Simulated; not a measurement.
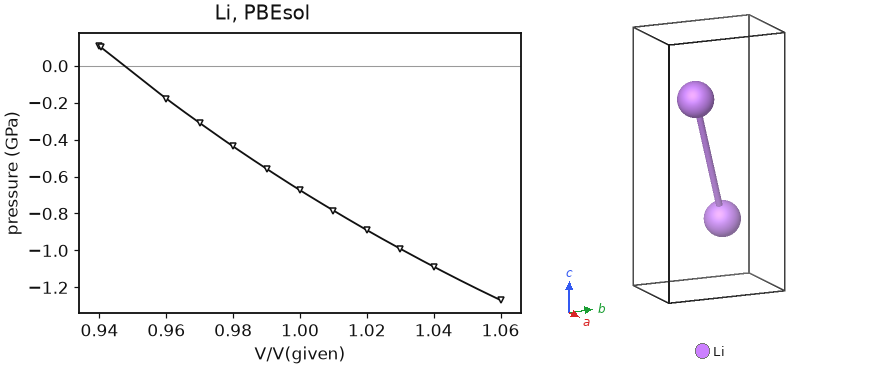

**Figure.** Pressure against V/V(given) for Li, space group P6_3/mmc (No. 194). The conventional cell is drawn beside the plot.

V(given) is 21.34 Å³/atom.

The pressure falls from 0.106 GPa at V/V(given) 0.9400 to −1.269 GPa at 1.0600, and changes sign near 0.947. The volume at zero pressure from a fit of the pressures is 20.2 Å³/atom. The bulk modulus from that fit is 13.6 GPa.

Method: periodic Kohn-Sham DFT of a crystal at fixed atoms, scaled to the stated factor times the given cell; pressure positive in compression. Level: PBEsol.

method frozen-core PAW; relativity scalar; k mesh 15×15×8; occupations Fermi–Dirac; smearing width 0.08 eV; wave cutoff 420 eV; PAW set soft_2.

Cell as given: a = 3.111 Å, b = 3.111 Å, c = 5.093 Å, α = 90.00°, β = 90.00°, γ = 120.00°; 2 atoms.

Caveats: PAW files made with PBE; the atomic fractions, and in a volume scan the shape, are frozen while scaling, which makes layered, chain and framework solids too stiff.

Cost: 12 timed runs behind this (inputs of 2 atoms) took 1.8 to 62 s of wall time each (median 1.9 s), on one thread of Arm Neoverse V2. The hosts were shared with other jobs. The program was a development build.
